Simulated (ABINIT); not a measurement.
**Geometry relaxation of InPd (part 2 of 2)**

InPd (Pm-3m, 2 atoms in the cell); Kohn-Sham DFT of a periodic cell, LDA, PseudoDojo NC SR LDA v0.4.1 standard, no spin polarisation (ABINIT 10.8.3); cutoff 1115.67 eV, 6×6×6 k-mesh, fermi-dirac of 0.05 eV. The structure derives from a Materials Project entry.

Geometry of the input (Å; fractional positions):
```
3.2719  0.0000  0.0000
0.0000  3.2719  0.0000
0.0000  0.0000  3.2719
In 0.0000  0.0000  0.0000
Pd 0.5000  0.5000  0.5000
```

The program's output, continued:
```
 Cartesian components of stress tensor (hartree/bohr^3)
  sigma(1 1)= -1.61012077E-05  sigma(3 2)=  0.00000000E+00
  sigma(2 2)= -1.61012077E-05  sigma(3 1)=  0.00000000E+00
  sigma(3 3)= -1.61012077E-05  sigma(2 1)=  0.00000000E+00

--- !ResultsGS
iteration_state: {dtset: 1, itime: 3, icycle: 1, }
comment   : Summary of ground state results
lattice_vectors:
- [  6.0696024,   0.0000000,   0.0000000, ]
- [  0.0000000,   6.0696024,   0.0000000, ]
- [  0.0000000,   0.0000000,   6.0696024, ]
lattice_lengths: [   6.06960,    6.06960,    6.06960, ]
lattice_angles: [ 90.000,  90.000,  90.000, ] # degrees, (23, 13, 12)
lattice_volume:   2.2360460E+02
convergence: {deltae:  8.242E-12, res2:  1.498E-15, residm:  7.098E-07, diffor: null, }
etotal    :  -2.01249220E+02
entropy   :   0.00000000E+00
fermie    :   4.26470531E-01
cartesian_stress_tensor: # hartree/bohr^3
- [ -1.61012077E-05,   0.00000000E+00,   0.00000000E+00, ]
- [  0.00000000E+00,  -1.61012077E-05,   0.00000000E+00, ]
- [  0.00000000E+00,   0.00000000E+00,  -1.61012077E-05, ]
pressure_GPa:   4.7371E-01
xred      :
- [  0.0000E+00,   0.0000E+00,   0.0000E+00, In]
- [  5.0000E-01,   5.0000E-01,   5.0000E-01, Pd]
cartesian_forces: # hartree/bohr
- [ -0.00000000E+00,  -0.00000000E+00,  -0.00000000E+00, ]
- [ -0.00000000E+00,  -0.00000000E+00,  -0.00000000E+00, ]
force_length_stats: {min:   0.00000000E+00, max:   0.00000000E+00, mean:   0.00000000E+00, }
...

 Integrated electronic density in atomic spheres:
 ------------------------------------------------
 Atom  Sphere_radius  Integrated_density
    1        2.00000          9.91667443
    2        2.00000         15.32953718

---OUTPUT-----------------------------------------------------------------------

 Cartesian coordinates (xcart) [bohr]
  0.00000000000000E+00  0.00000000000000E+00  0.00000000000000E+00
  3.03480122025124E+00  3.03480122025124E+00  3.03480122025123E+00
 Reduced coordinates (xred)
  0.00000000000000E+00  0.00000000000000E+00  0.00000000000000E+00
  5.00000000000000E-01  5.00000000000000E-01  5.00000000000000E-01
 Cartesian forces (fcart) [Ha/bohr]; max,rms= 0.00000E+00 0.00000E+00 (free atoms)
 -0.00000000000000E+00 -0.00000000000000E+00 -0.00000000000000E+00
 -0.00000000000000E+00 -0.00000000000000E+00 -0.00000000000000E+00
 Gradient of E wrt nuclear positions in reduced coordinates (gred)
  0.00000000000000E+00  0.00000000000000E+00  0.00000000000000E+00
  0.00000000000000E+00  0.00000000000000E+00  0.00000000000000E+00
 Scale of Primitive Cell (acell) [bohr]
  6.06960244050247E+00  6.06960244050247E+00  6.06960244050247E+00
 Real space primitive translations (rprimd) [bohr]
  6.06960244050247E+00  0.00000000000000E+00  0.00000000000000E+00
  0.00000000000000E+00  6.06960244050247E+00  0.00000000000000E+00
  0.00000000000000E+00  0.00000000000000E+00  6.06960244050247E+00
 Unitary Cell Volume (ucvol) [Bohr^3]=  2.23604601758301E+02
 Angles (23,13,12)= [degrees]
  9.00000000000000E+01  9.00000000000000E+01  9.00000000000000E+01
 Lengths [Bohr]
  6.06960244050247E+00  6.06960244050247E+00  6.06960244050247E+00
 Stress tensor in cartesian coordinates (strten) [Ha/bohr^3]
 -1.61012077068423E-05  0.00000000000000E+00  0.00000000000000E+00
  0.00000000000000E+00 -1.61012077068284E-05  0.00000000000000E+00
  0.00000000000000E+00  0.00000000000000E+00 -1.61012077067382E-05
 Total energy (etotal) [Ha]= -2.01249220028194E+02

 Difference of energy with previous step (new-old):
           Absolute (Ha)=-5.35516E-04
           Relative     =-2.66096E-06

--- Iteration: ( 4/50) Internal Cycle: (1/1)
--------------------------------------------------------------------------------

---SELF-CONSISTENT-FIELD CONVERGENCE--------------------------------------------

--- !BeginCycle
iteration_state: {dtset: 1, itime: 4, icycle: 1, }
solver: {iscf: 7, nstep: 80, nline: 4, wfoptalg: 0, }
tolerances: {tolvrs: 1.00E-12, }
...

     iter   Etot(hartree)      deltaE(h)  residm     vres2
 ETOT  1  -201.24795484714    -2.012E+02 1.651E-06 7.069E+00
 ETOT  2  -201.24555951826     2.395E-03 3.087E-06 2.039E+01
 ETOT  3  -201.24922265429    -3.663E-03 4.392E-05 1.455E-02
 ETOT  4  -201.24922550619    -2.852E-06 9.223E-07 5.259E-04
 ETOT  5  -201.24922560875    -1.026E-07 2.866E-07 8.753E-06
 ETOT  6  -201.24922561091    -2.159E-09 1.719E-07 2.675E-08
 ETOT  7  -201.24922561091    -6.310E-12 9.515E-08 1.571E-10
 ETOT  8  -201.24922561091     1.876E-12 1.224E-07 1.153E-11
 ETOT  9  -201.24922561091    -3.496E-12 7.119E-08 1.230E-13

 At SCF step    9       vres2   =  1.23E-13 < tolvrs=  1.00E-12 =>converged.

 Cartesian components of stress tensor (hartree/bohr^3)
  sigma(1 1)=  8.02670222E-07  sigma(3 2)=  0.00000000E+00
  sigma(2 2)=  8.02670222E-07  sigma(3 1)=  0.00000000E+00
  sigma(3 3)=  8.02670222E-07  sigma(2 1)=  0.00000000E+00

--- !ResultsGS
iteration_state: {dtset: 1, itime: 4, icycle: 1, }
comment   : Summary of ground state results
lattice_vectors:
- [  6.0762465,   0.0000000,   0.0000000, ]
- [  0.0000000,   6.0762465,   0.0000000, ]
- [  0.0000000,   0.0000000,   6.0762465, ]
lattice_lengths: [   6.07625,    6.07625,    6.07625, ]
lattice_angles: [ 90.000,  90.000,  90.000, ] # degrees, (23, 13, 12)
lattice_volume:   2.2433971E+02
convergence: {deltae: -3.496E-12, res2:  1.230E-13, residm:  7.119E-08, diffor: null, }
etotal    :  -2.01249226E+02
entropy   :   0.00000000E+00
fermie    :   4.24349978E-01
cartesian_stress_tensor: # hartree/bohr^3
- [  8.02670222E-07,   0.00000000E+00,   0.00000000E+00, ]
- [  0.00000000E+00,   8.02670222E-07,   0.00000000E+00, ]
- [  0.00000000E+00,   0.00000000E+00,   8.02670222E-07, ]
pressure_GPa:  -2.3615E-02
xred      :
- [  0.0000E+00,   0.0000E+00,   0.0000E+00, In]
- [  5.0000E-01,   5.0000E-01,   5.0000E-01, Pd]
cartesian_forces: # hartree/bohr
- [ -0.00000000E+00,  -0.00000000E+00,  -0.00000000E+00, ]
- [ -0.00000000E+00,  -0.00000000E+00,  -0.00000000E+00, ]
force_length_stats: {min:   0.00000000E+00, max:   0.00000000E+00, mean:   0.00000000E+00, }
...

 Integrated electronic density in atomic spheres:
 ------------------------------------------------
 Atom  Sphere_radius  Integrated_density
    1        2.00000          9.92220653
    2        2.00000         15.33669151

---OUTPUT-----------------------------------------------------------------------

 Cartesian coordinates (xcart) [bohr]
  0.00000000000000E+00  0.00000000000000E+00  0.00000000000000E+00
  3.03812327387659E+00  3.03812327387659E+00  3.03812327387659E+00
 Reduced coordinates (xred)
  0.00000000000000E+00  0.00000000000000E+00  0.00000000000000E+00
  5.00000000000000E-01  5.00000000000000E-01  5.00000000000000E-01
 Cartesian forces (fcart) [Ha/bohr]; max,rms= 0.00000E+00 0.00000E+00 (free atoms)
 -0.00000000000000E+00 -0.00000000000000E+00 -0.00000000000000E+00
 -0.00000000000000E+00 -0.00000000000000E+00 -0.00000000000000E+00
 Gradient of E wrt nuclear positions in reduced coordinates (gred)
  0.00000000000000E+00  0.00000000000000E+00  0.00000000000000E+00
  0.00000000000000E+00  0.00000000000000E+00  0.00000000000000E+00
 Scale of Primitive Cell (acell) [bohr]
  6.07624654775318E+00  6.07624654775318E+00  6.07624654775318E+00
 Real space primitive translations (rprimd) [bohr]
  6.07624654775318E+00  0.00000000000000E+00  0.00000000000000E+00
  0.00000000000000E+00  6.07624654775318E+00  0.00000000000000E+00
  0.00000000000000E+00  0.00000000000000E+00  6.07624654775318E+00
 Unitary Cell Volume (ucvol) [Bohr^3]=  2.24339714068194E+02
 Angles (23,13,12)= [degrees]
  9.00000000000000E+01  9.00000000000000E+01  9.00000000000000E+01
 Lengths [Bohr]
  6.07624654775318E+00  6.07624654775318E+00  6.07624654775318E+00
 Stress tensor in cartesian coordinates (strten) [Ha/bohr^3]
  8.02670221983215E-07  0.00000000000000E+00  0.00000000000000E+00
  0.00000000000000E+00  8.02670222017909E-07  0.00000000000000E+00
  0.00000000000000E+00  0.00000000000000E+00  8.02670221997093E-07
 Total energy (etotal) [Ha]= -2.01249225610913E+02

 Difference of energy with previous step (new-old):
           Absolute (Ha)=-5.58272E-06
           Relative     =-2.77403E-08

--- Iteration: ( 5/50) Internal Cycle: (1/1)
--------------------------------------------------------------------------------

---SELF-CONSISTENT-FIELD CONVERGENCE--------------------------------------------

--- !BeginCycle
iteration_state: {dtset: 1, itime: 5, icycle: 1, }
solver: {iscf: 7, nstep: 80, nline: 4, wfoptalg: 0, }
tolerances: {tolvrs: 1.00E-12, }
...

     iter   Etot(hartree)      deltaE(h)  residm     vres2
 ETOT  1  -201.24922275817    -2.012E+02 7.505E-08 1.597E-02
 ETOT  2  -201.24921731905     5.439E-06 8.351E-08 4.613E-02
 ETOT  3  -201.24922561787    -8.299E-06 1.305E-07 3.452E-05
 ETOT  4  -201.24922562486    -6.988E-09 5.155E-08 1.151E-06
 ETOT  5  -201.24922562508    -2.155E-10 6.341E-08 2.998E-08
 ETOT  6  -201.24922562509    -9.237E-12 4.186E-08 6.881E-11
 ETOT  7  -201.24922562508     5.286E-12 5.702E-08 4.882E-13

 At SCF step    7       vres2   =  4.88E-13 < tolvrs=  1.00E-12 =>converged.

 Cartesian components of stress tensor (hartree/bohr^3)
  sigma(1 1)=  3.72989377E-09  sigma(3 2)=  0.00000000E+00
  sigma(2 2)=  3.72989380E-09  sigma(3 1)=  0.00000000E+00
  sigma(3 3)=  3.72989380E-09  sigma(2 1)=  0.00000000E+00

--- !ResultsGS
iteration_state: {dtset: 1, itime: 5, icycle: 1, }
comment   : Summary of ground state results
lattice_vectors:
- [  6.0759301,   0.0000000,   0.0000000, ]
- [  0.0000000,   6.0759301,   0.0000000, ]
- [  0.0000000,   0.0000000,   6.0759301, ]
lattice_lengths: [   6.07593,    6.07593,    6.07593, ]
lattice_angles: [ 90.000,  90.000,  90.000, ] # degrees, (23, 13, 12)
lattice_volume:   2.2430466E+02
convergence: {deltae:  5.286E-12, res2:  4.882E-13, residm:  5.702E-08, diffor: null, }
etotal    :  -2.01249226E+02
entropy   :   0.00000000E+00
fermie    :   4.24450617E-01
cartesian_stress_tensor: # hartree/bohr^3
- [  3.72989377E-09,   0.00000000E+00,   0.00000000E+00, ]
- [  0.00000000E+00,   3.72989380E-09,   0.00000000E+00, ]
- [  0.00000000E+00,   0.00000000E+00,   3.72989380E-09, ]
pressure_GPa:  -1.0974E-04
xred      :
- [  0.0000E+00,   0.0000E+00,   0.0000E+00, In]
- [  5.0000E-01,   5.0000E-01,   5.0000E-01, Pd]
cartesian_forces: # hartree/bohr
- [ -0.00000000E+00,  -0.00000000E+00,  -0.00000000E+00, ]
- [ -0.00000000E+00,  -0.00000000E+00,  -0.00000000E+00, ]
force_length_stats: {min:   0.00000000E+00, max:   0.00000000E+00, mean:   0.00000000E+00, }
...

 Integrated electronic density in atomic spheres:
 ------------------------------------------------
 Atom  Sphere_radius  Integrated_density
    1        2.00000          9.92194349
    2        2.00000         15.33635107

---OUTPUT-----------------------------------------------------------------------

 Cartesian coordinates (xcart) [bohr]
  0.00000000000000E+00  0.00000000000000E+00  0.00000000000000E+00
  3.03796503431318E+00  3.03796503431318E+00  3.03796503431318E+00
 Reduced coordinates (xred)
  0.00000000000000E+00  0.00000000000000E+00  0.00000000000000E+00
  5.00000000000000E-01  5.00000000000000E-01  5.00000000000000E-01
 Cartesian forces (fcart) [Ha/bohr]; max,rms= 0.00000E+00 0.00000E+00 (free atoms)
 -0.00000000000000E+00 -0.00000000000000E+00 -0.00000000000000E+00
 -0.00000000000000E+00 -0.00000000000000E+00 -0.00000000000000E+00
 Gradient of E wrt nuclear positions in reduced coordinates (gred)
  0.00000000000000E+00  0.00000000000000E+00  0.00000000000000E+00
  0.00000000000000E+00  0.00000000000000E+00  0.00000000000000E+00
 Scale of Primitive Cell (acell) [bohr]
  6.07593006862636E+00  6.07593006862636E+00  6.07593006862636E+00
 Real space primitive translations (rprimd) [bohr]
  6.07593006862636E+00  0.00000000000000E+00  0.00000000000000E+00
  0.00000000000000E+00  6.07593006862636E+00  0.00000000000000E+00
  0.00000000000000E+00  0.00000000000000E+00  6.07593006862636E+00
 Unitary Cell Volume (ucvol) [Bohr^3]=  2.24304661932780E+02
 Angles (23,13,12)= [degrees]
  9.00000000000000E+01  9.00000000000000E+01  9.00000000000000E+01
 Lengths [Bohr]
  6.07593006862636E+00  6.07593006862636E+00  6.07593006862636E+00
 Stress tensor in cartesian coordinates (strten) [Ha/bohr^3]
  3.72989376884458E-09  0.00000000000000E+00  0.00000000000000E+00
  0.00000000000000E+00  3.72989379660016E-09  0.00000000000000E+00
  0.00000000000000E+00  0.00000000000000E+00  3.72989379660016E-09
 Total energy (etotal) [Ha]= -2.01249225625081E+02

 Difference of energy with previous step (new-old):
           Absolute (Ha)=-1.41675E-08
           Relative     =-7.03980E-11

 At Broyd/MD step   5, gradients are converged :
  max grad (force/stress) = 3.7299E-07 < tolmxf= 2.0000E-05 ha/bohr (free atoms)

================================================================================

 ----iterations are completed or convergence reached----

 Mean square residual over all n,k,spin=   14.466E-11; max=  57.024E-09
 reduced coordinates (array xred) for    2 atoms
       0.000000000000      0.000000000000      0.000000000000
       0.500000000000      0.500000000000      0.500000000000
 rms dE/dt=  0.0000E+00; max dE/dt=  0.0000E+00; dE/dt below (all hartree)
    1       0.000000000000      0.000000000000      0.000000000000
    2       0.000000000000      0.000000000000      0.000000000000

 cartesian coordinates (angstrom) at end:
    1      0.00000000000000     0.00000000000000     0.00000000000000
    2      1.60762186258806     1.60762186258806     1.60762186258806

 cartesian forces (hartree/bohr) at end:
    1     -0.00000000000000    -0.00000000000000    -0.00000000000000
    2     -0.00000000000000    -0.00000000000000    -0.00000000000000
 frms,max,avg= 0.0000000E+00 0.0000000E+00   0.000E+00  0.000E+00  0.000E+00 h/b

 cartesian forces (eV/Angstrom) at end:
    1     -0.00000000000000    -0.00000000000000    -0.00000000000000
    2     -0.00000000000000    -0.00000000000000    -0.00000000000000
 frms,max,avg= 0.0000000E+00 0.0000000E+00   0.000E+00  0.000E+00  0.000E+00 e/A
 length scales=  6.075930068626  6.075930068626  6.075930068626 bohr
              =  3.215243725176  3.215243725176  3.215243725176 angstroms
 Fermi (or HOMO) energy (hartree) =   0.42445   Average Vxc (hartree)=  -0.49235
 Eigenvalues (hartree) for nkpt=  20  k points:
 kpt#   1, nband= 20, wtk=  0.00463, kpt=  0.0000  0.0000  0.0000 (reduced coord)
  -2.68360   -1.42755   -1.42755   -1.42755   -0.12907   -0.12907   -0.11152   -0.11152
  -0.11152    0.03483    0.27302    0.27302    0.33434    0.33434    0.33434    0.57975
   0.57975    0.57975    0.78668    0.82998
      occupation numbers for kpt#   1
   2.00000    2.00000    2.00000    2.00000    2.00000    2.00000    2.00000    2.00000
   2.00000    2.00000    2.00000    2.00000    2.00000    2.00000    2.00000    0.00000
   0.00000    0.00000    0.00000    0.00000
 prteigrs : prtvol=0 or 1, do not print more k-points.

--- !EnergyTerms
iteration_state     : {dtset: 1, itime: 5, icycle: 1, }
comment             : Components of total free energy in Hartree
kinetic             :  8.74001128402651E+01
hartree             :  3.97946348582271E+01
xc                  : -4.03508435076085E+01
Ewald energy        : -1.45993590390202E+02
psp_core            :  7.12019276992502E+00
local_psp           : -1.35295677076466E+02
non_local_psp       : -1.39238534314118E+01
internal            : -2.01249023937271E+02
'-kT*entropy'       : -2.01687810001312E-04
total_energy        : -2.01249225625081E+02
total_energy_eV     : -5.47627041018865E+03
band_energy         : -1.14061280839927E+01
...

 Cartesian components of stress tensor (hartree/bohr^3)
  sigma(1 1)=  3.72989377E-09  sigma(3 2)=  0.00000000E+00
  sigma(2 2)=  3.72989380E-09  sigma(3 1)=  0.00000000E+00
  sigma(3 3)=  3.72989380E-09  sigma(2 1)=  0.00000000E+00

-Cartesian components of stress tensor (GPa)         [Pressure= -1.0974E-04 GPa]
- sigma(1 1)=  1.09737263E-04  sigma(3 2)=  0.00000000E+00
- sigma(2 2)=  1.09737264E-04  sigma(3 1)=  0.00000000E+00
- sigma(3 3)=  1.09737264E-04  sigma(2 1)=  0.00000000E+00

== END DATASET(S) ==============================================================
================================================================================

 -outvars: echo values of variables after computation  --------
            acell      6.0759300686E+00  6.0759300686E+00  6.0759300686E+00 Bohr
           etotal     -2.0124922563E+02
            fcart     -0.0000000000E+00 -0.0000000000E+00 -0.0000000000E+00
                      -0.0000000000E+00 -0.0000000000E+00 -0.0000000000E+00
           strten      3.7298937688E-09  3.7298937966E-09  3.7298937966E-09
                       0.0000000000E+00  0.0000000000E+00  0.0000000000E+00
           xangst      0.0000000000E+00  0.0000000000E+00  0.0000000000E+00
                       1.6076218626E+00  1.6076218626E+00  1.6076218626E+00
             xred      0.0000000000E+00  0.0000000000E+00  0.0000000000E+00
                       5.0000000000E-01  5.0000000000E-01  5.0000000000E-01
 Calculation completed.
```

Trajectory as extended XYZ (Å, eV, eV/Å), 5 frames, from step=0 to step=4:
```
2
Lattice="3.2719 0.0000 0.0000 0.0000 3.2719 0.0000 0.0000 0.0000 3.2719" Properties=species:S:1:pos:R:3:forces:R:3 step=0 energy=-5476.22967
In    0.0000    0.0000    0.0000    0.0000   0.0000   0.0000
Pd    1.6359    1.6359    1.6359    0.0000   0.0000   0.0000
2
Lattice="3.2488 0.0000 0.0000 0.0000 3.2488 0.0000 0.0000 0.0000 3.2488" Properties=species:S:1:pos:R:3:forces:R:3 step=1 energy=-5476.25569
In    0.0000    0.0000    0.0000    0.0000   0.0000   0.0000
Pd    1.6244    1.6244    1.6244    0.0000   0.0000   0.0000
2
Lattice="3.2119 0.0000 0.0000 0.0000 3.2119 0.0000 0.0000 0.0000 3.2119" Properties=species:S:1:pos:R:3:forces:R:3 step=2 energy=-5476.27026
In    0.0000    0.0000    0.0000    0.0000   0.0000   0.0000
Pd    1.6059    1.6059    1.6059    0.0000   0.0000   0.0000
2
Lattice="3.2154 0.0000 0.0000 0.0000 3.2154 0.0000 0.0000 0.0000 3.2154" Properties=species:S:1:pos:R:3:forces:R:3 step=3 energy=-5476.27041
In    0.0000    0.0000    0.0000    0.0000   0.0000   0.0000
Pd    1.6077    1.6077    1.6077    0.0000   0.0000   0.0000
2
Lattice="3.2152 0.0000 0.0000 0.0000 3.2152 0.0000 0.0000 0.0000 3.2152" Properties=species:S:1:pos:R:3:forces:R:3 step=4 energy=-5476.27041
In    0.0000    0.0000    0.0000    0.0000   0.0000   0.0000
Pd    1.6076    1.6076    1.6076    0.0000   0.0000   0.0000
```

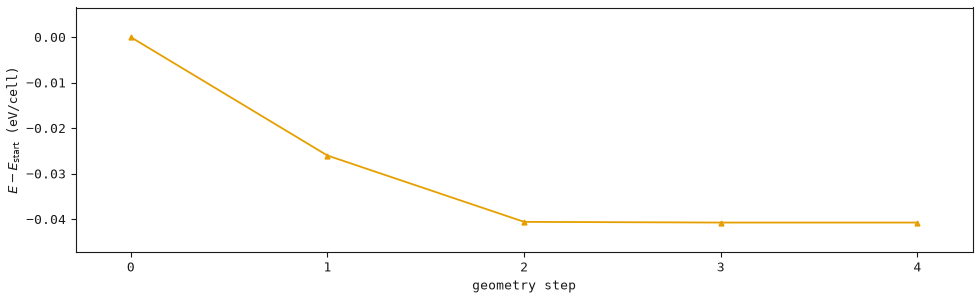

*Progress of the relaxation, step by step (steps are counted from 0).*

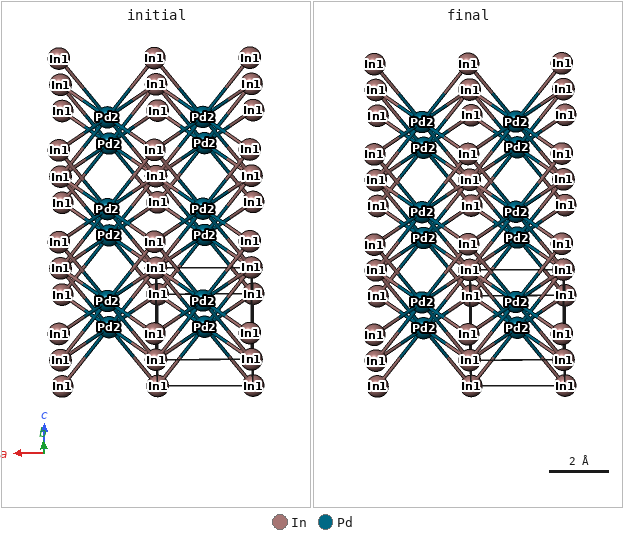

*Before (left) and after (right) the relaxation, at one scale (ball-and-stick view of the cell of the calculation, repeated 2 × 2 × 3, seen at an oblique angle).*

After 4 geometry steps the energy has fallen by 40.7 meV per cell of the calculation. All forces vanish by symmetry, so only the cell relaxes. No atom moves by more than 0.005 Å relative to the cell. Cell: a = b = c 3.272 → 3.215 Å (−1.7 %). Volume −5.1 %. Among the contacts that change: In1–Pd2 2.834 → 2.784 Å. The space group stays Pm-3m (No. 221). (Atoms are counted from 1 in the order of the input.)

Command: `abinit run.abi > log 2>&1`.
